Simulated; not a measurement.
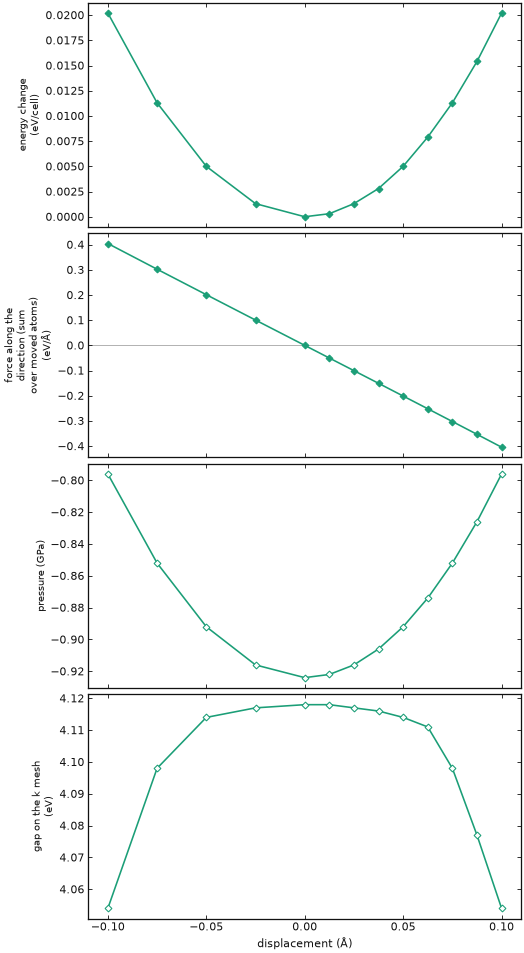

Plotted: energy change, force along the direction (sum over moved atoms), pressure and gap on the k mesh against displacement for MgBr₂, space group P-3m1 (No. 164).

Starting cell:
```yaml
crystal:
  lattice:
    - [3.81000, 0.00000, 0.00000]
    - [-1.90500, 3.29956, 0.00000]
    - [0.00000, 0.00000, 6.26000]
  atoms:
    - { symbol: Mg, position: [0.00000, 0.00000, 0.00000] }
    - { symbol: Br, position: [0.33333, 0.66667, 0.25000] }
    - { symbol: Br, position: [0.66667, 0.33333, 0.75000] }
```

Method: all atoms of one element of a crystal moved along a line, all else fixed, by plane-wave density functional theory with PAW datasets, free energies less that of the undisturbed cell, pressure positive in compression; scalar-relativistic. Level: PBEsol, no spin polarisation.

wave cutoff 420 eV; k mesh 6×6×4; occupations Gaussian; smearing width 0.05 eV; k shift (0, 0, 0) (mesh steps); start as given; moved element Br; direction (0.5774, 0.5774, 0.5774) (Cartesian unit vector).

The points at displacement −0.075, −0.025, 0.05 and 0.1 follow from computed ones by symmetry.

Where is the energy change lowest, and are there other minima?

The lowest computed point is at displacement 0.0000 Å (0.0000 eV/cell), in a single well.

What does the force along the direction (sum over moved atoms) do across the range?

It falls from 0.4045 eV/Å at displacement −0.1000 Å to −0.4045 eV/Å at 0.1000 Å, and changes sign near 0.000 Å.

Keep in mind: reference crystal is not relaxed.

The computed values:

| displacement (Å) | energy change (eV/cell) | force along the direction (sum over moved atoms) (eV/Å) | pressure (GPa) | gap on the k mesh (eV) |
| --- | --- | --- | --- | --- |
| −0.1000 | 0.0202 | 0.4045 | −0.796 | 4.054 |
| −0.0750 | 0.0113 | 0.3025 | −0.852 | 4.098 |
| −0.0500 | 0.0050 | 0.2013 | −0.892 | 4.114 |
| −0.0250 | 0.0013 | 0.1005 | −0.916 | 4.117 |
| 0.0000 | 0.0000 | 0.0000 | −0.924 | 4.118 |
| 0.0125 | 0.0003 | −0.0503 | −0.922 | 4.118 |
| 0.0250 | 0.0013 | −0.1005 | −0.916 | 4.117 |
| 0.0375 | 0.0028 | −0.1508 | −0.906 | 4.116 |
| 0.0500 | 0.0050 | −0.2013 | −0.892 | 4.114 |
| 0.0625 | 0.0079 | −0.2518 | −0.874 | 4.111 |
| 0.0750 | 0.0113 | −0.3025 | −0.852 | 4.098 |
| 0.0875 | 0.0154 | −0.3534 | −0.826 | 4.077 |
| 0.1000 | 0.0202 | −0.4045 | −0.796 | 4.054 |

Run times: 9 of the runs behind this (PBEsol single point; inputs of 3 atoms) needed 2.7 to 15 s of wall time each (median 10 s), on one thread of Arm Neoverse V1. Launch command: `dft run input.yaml --threads 1 --pin off --max-ram 2560MiB --backend cpu --events-out ev --progress --plain --runs-dir out`. The hosts were shared with other jobs. The program was a development build.
